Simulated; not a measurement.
# TaN: single-point calculation

System: TaN (Fm-3m, 2 atoms in the cell).
Method: DFT PBE, scalar-relativistic, plane waves, PAW, no spin polarisation.

The structure derives from an entry of the Crystallography Open Database. Figures and captions count atoms from 1; the log counts them from 0 in places.

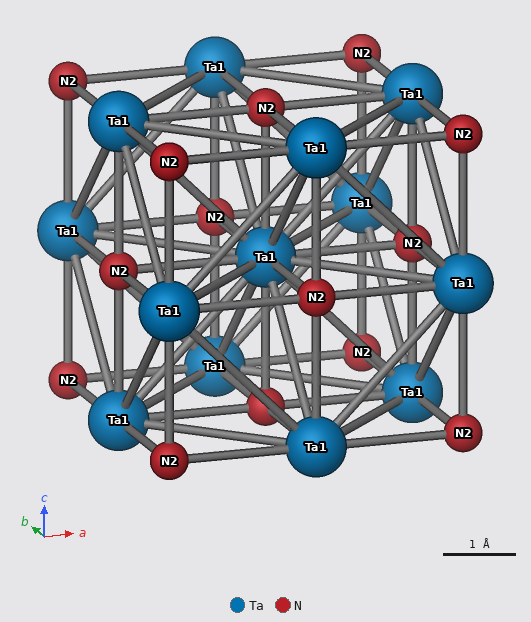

**Figure 1.** The structure as given in the input (ball-and-stick view of the cell 4 times as large as that of the calculation, set on its symmetry axes, seen slightly off an axis; atoms are numbered from 1 in the order of the input).

Results in brief:

- outcome: converged
- space group (tolerance 0.01 Å): Fm-3m (225)
- electrons treated: 18
- free energy: −10317.8858 eV
- Fermi energy: 22.367 eV
- gap on the k-point mesh: none (metallic)
- pressure: 14.56 GPa
- largest force (length of the vector): under 0.001 eV/Å
- hardware: 1 thread of Intel Xeon (Sapphire Rapids), 192 GiB of memory available, shared host
- wall time: 4.3 s
- peak memory: 0.4 GiB

Notes:

Spin–orbit coupling is left out, which matters for Ta. The cell is under a pressure of 14.6 GPa at this level, so it is not at its volume of zero pressure.

Input file:
```yaml
crystal:
  lattice:
    - [0.0, 2.179, 2.179]
    - [2.179, 0.0, 2.179]
    - [2.179, 2.179, 0.0]
  atoms:
    - { symbol: Ta, position: [0.5, 0.5, 0.5] }
    - { symbol: "N", position: [0.0, 0.0, 0.0] }
basis:
  ecutwfc: 420
kpoints:
  mp_grid: { grid: [18, 18, 18] }
hamiltonian:
  xc: pbe
scf:
  occupations: { method: gaussian, width: 0.15 }
output:
  forces: true
  stress: true
  eigenvalues: true
  write_density: true
  write_potential: true
  elf: true
  volumetric_format: npy
```

Launch command:
```bash
dft run input.yaml --threads 1 --pin off --max-ram 2560MiB --backend cpu --events-out ev --progress --plain --runs-dir out
```

The program's output:
```
Engine: dft, x86_64-unknown-linux-gnu
Pseudopotentials: kind: paw
Pseudopotential: Ta, paw, valence charge 13, recommended cutoff 420 eV (normal), Ta.paw
Pseudopotential: N, paw, valence charge 5, recommended cutoff 420 eV (normal), N.paw
Functional definition: PBE
  parameter kappa = 0.804
  parameter beta = 0.06672455060314922
  exchange = pbe_x(kappa = kappa, mu = beta*pi^2/3)
  correlation = pbe_c(beta = beta)
Crystal: 2 atoms, lattice volume = 20.692 Å³
Basis set: ecut = 420 eV, 411 PW (Γ), exchange–correlation on 48×48×48 points (8 copies of the dense FFT grid, shifted against one another)
Bands: 13, of which v1, the nominal top of the filled ones, is band 9 counted from 1 (8 counted from 0)
Symmetry: 48 space group operations
Space group: Fm-3m (ITA 225), of the structure as read, at distance tolerance 2.7e-5 Å
k-points: 195 of 5832
Non-local potential: Ta, projectors of the file, l = 0: 3, l = 1: 2, l = 2: 2, l = 3: 1
Non-local potential: N, projectors of the file, l = 0: 2, l = 1: 2, l = 2: 1
PAW form: soft (Blöchl's): semilocal exchange-correlation on the pseudo side does not see the compensation charge
PAW one-centre angular grid: Ta, 590 points (default); XC on 64 Gauss nodes
PAW one-centre angular grid: N, 110 points (default); XC on 64 Gauss nodes
Initial density: superposition of atomic densities (neutral atoms: chi_scale 0, normalization atom), corrected by the library's trained network
Initial wavefunctions: pseudopotential atomic-orbital guess
Functional: x = pbe(κ = 0.804, μ = 0.2195149727645171), c = pbe(β = 0.06672455060314922)
SCF iter   1: F=—  HF=-10317.886204 eV  |F-HF|=—  |Δ(HF+E_count)|=         —  Δρ=2.18e-3  dr2=8.18e-4  ethr=1.77e-3  ⟨swp⟩=5.3  Hψ=29550  notcnv=0  defer=62
automatic band count: the SCF goes on with 17 bands, as 13 were too few: the levels above may hold too much charge
preconditioner: auto → none  [metal: Δε(μ)=0.021 eV  Ē_g=15.894 eV  σ=0.150 eV  W_gap=0.08  n_scr=8 (ndim 8)  ℏωp=25.8 eV  f_vac=0.000  D(μ)=0.84/eV (n_scr^D=8)  sad-step TF]
SCF iter   2: F=—  HF=-10317.885795 eV  |F-HF|=—  |Δ(HF+E_count)|=   4.09e-4  Δρ=1.36e-3  dr2=3.56e-4  ethr=4.55e-6  ⟨swp⟩=2.0  Hψ=5382  notcnv=0  defer=62
SCF iter   3: F=—  HF=-10317.885843 eV  |F-HF|=—  |Δ(HF+E_count)|=   4.78e-5  Δρ=3.28e-4  dr2=1.57e-5  ethr=1.98e-6  ⟨swp⟩=2.2  Hψ=3779  notcnv=0  defer=62
SCF iter   4: F=—  HF=-10317.885837 eV  |F-HF|=—  |Δ(HF+E_count)|=   5.82e-6  Δρ=1.19e-4  dr2=1.68e-6  ethr=8.71e-8  ⟨swp⟩=1.3  Hψ=3102  notcnv=0  defer=62
iter 5 did not close the SCF: its close was put off for the readings that it lacked (scf_convergence_deferred on its scf_iter line)
SCF iter   5: F=-10317.885837 eV  HF=-10317.885838 eV  |F-HF|=2.32e-8  |Δ(HF+E_count)|=   2.65e-7  Δρ=1.20e-5  dr2=2.96e-8  ethr=9.34e-9  ⟨swp⟩=2.2  Hψ=3530  notcnv=0  defer=62
SCF iter   6: F=-10317.885837 eV  HF=-10317.885837 eV  |F-HF|=1.21e-9  |Δ(HF+E_count)|=   8.71e-9  Δρ=4.51e-6  dr2=2.01e-9  ethr=1.64e-10  ⟨swp⟩=8.8  Hψ=18940  notcnv=0
SCF 1 converged in 6 iterations: F = -10317.885837 eV  dr2 = 2.01e-9
  greatest PAW one-centre occupation: 0.999 electrons in one spin orbital (limit 2), on the Ta atom at site 0 (counted from 0), in its partial waves of l = 0
SCF converged after 6 iterations
Free energy (F): -10317.885837 eV
Harris-Foulkes:  -10317.885837 eV  (|F-HF|=1.21e-9)
Internal energy: -10317.876373 eV  (E = F + TS)
E sigma→0 (E₀):  -10317.881105 eV
Entropy (-TS):   -0.009464 eV (-4.732 meV/atom)
Fermi energy:    22.366985 eV
--- Per-component energies (eV) ---
  E_band       = -33.635113
  E_kinetic    = 503.543831
  E_local      = -564.699682  (includes V_loc(G=0)·N_el)
  E_nonlocal   = 60.442073
  E_hartree    = 191.954628
  E_xc         = -280.879386
  E_vxc        = -283.651007  (∫ρ·V_xc dr)
  E_paw        = -8524.717534  (= ΣΔE_a)
  E_vpaw       = -133.179880  (= ΣTr[D̂ρ^β])
  E_aug_tail   = 0.000245  (compensation charges beyond the density's cutoff)
  E_ewald      = -1703.520548
  E_smearing   = -0.009464  (= −TS)
  E_closure    = 0.000000  (closes the sum)
  Σ components = -10317.885837   (vs F -10317.885837, Δ=0.00e0)
--- Forces (eV/Å), atoms counted from 1 ---
  atom   1  Ta     0.00000000    -0.00000000     0.00000000
  atom   2  N     -0.00000000     0.00000000     0.00000000
  max |Σ_I F_I| component: 3.67e-29 eV/Å
--- Stress (GPa, compression-positive) ---
       14.562341      -0.000000       0.000000
       -0.000000      14.562341       0.000000
        0.000000       0.000000      14.562341
  P = ⅓ Tr σ = 14.5623 GPa (145.623 kbar)
--- Band table (eV; the first three rows and the last of 195) ---
  k-point 0: bands = ["-47.0701", "-13.3110", "-13.3110", "-13.3110", "3.2815", "18.4444", "18.4444", "18.4444", "20.1783", "20.1783", "20.1783", "22.4413", "22.4413", "24.0883", "31.5267", "46.9484", "46.9484"]
  k-point 1: bands = ["-47.0681", "-13.3421", "-13.3137", "-13.3137", "3.3601", "18.0231", "18.1598", "18.1598", "20.3104", "20.3104", "20.3741", "22.7646", "22.7646", "24.3185", "31.7666", "45.6367", "46.3289"]
  k-point 2: bands = ["-47.0625", "-13.4307", "-13.3216", "-13.3216", "3.5890", "17.1283", "17.5391", "17.5391", "20.6231", "20.6231", "20.6880", "23.5774", "23.5774", "24.9265", "32.4451", "43.6243", "44.9256"]
  k-point 194: bands = ["-46.9840", "-13.9163", "-13.8312", "-13.6537", "5.2082", "14.7982", "15.4447", "15.4884", "21.5093", "22.8017", "26.0868", "26.5731", "27.1835", "32.4645", "33.9752", "35.1244", "38.0414"]
```

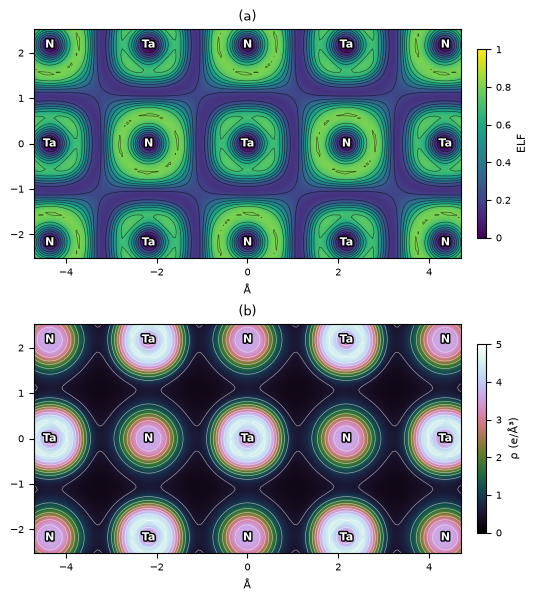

**Figure 2.** (a) ELF; (b) valence electron density on the (001) plane of the conventional cell. Atoms in the plane: Ta and N. Ta–N (2.18 Å): the density is about 0.56 e/Å³ at the midpoint; the ELF is about 0.15 at the midpoint; no shared pair; the contact is polar. Ta–Ta (3.08 Å): ρ at the midpoint is about 0.25 e/Å³; the ELF is about 0.20 at the midpoint; no shared electron pair. Away from the nuclei the density in this plane falls to 0.24 e/Å³ at its lowest. The strong features right at Ta lie inside the PAW spheres (semicore, d or f shells) and say nothing about bonding. The plotted fields are those of the smooth pseudo-waves, so they aren't physical inside the PAW spheres.

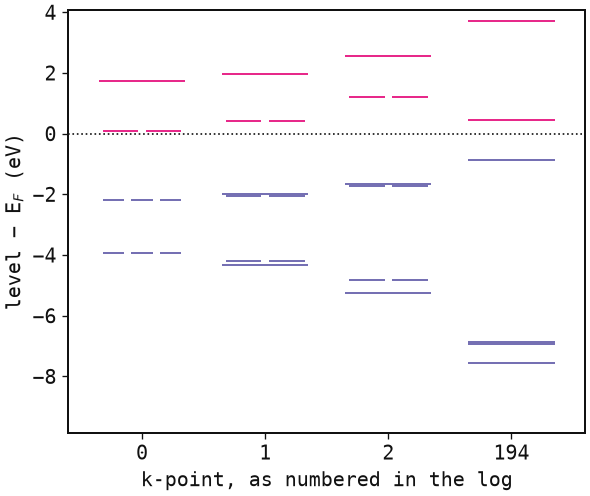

**Figure 3.** Kohn–Sham levels near the Fermi level (dotted) at the few k-points that the log prints; levels within 0.02 eV of each other stand side by side. The system is metallic on the full mesh.
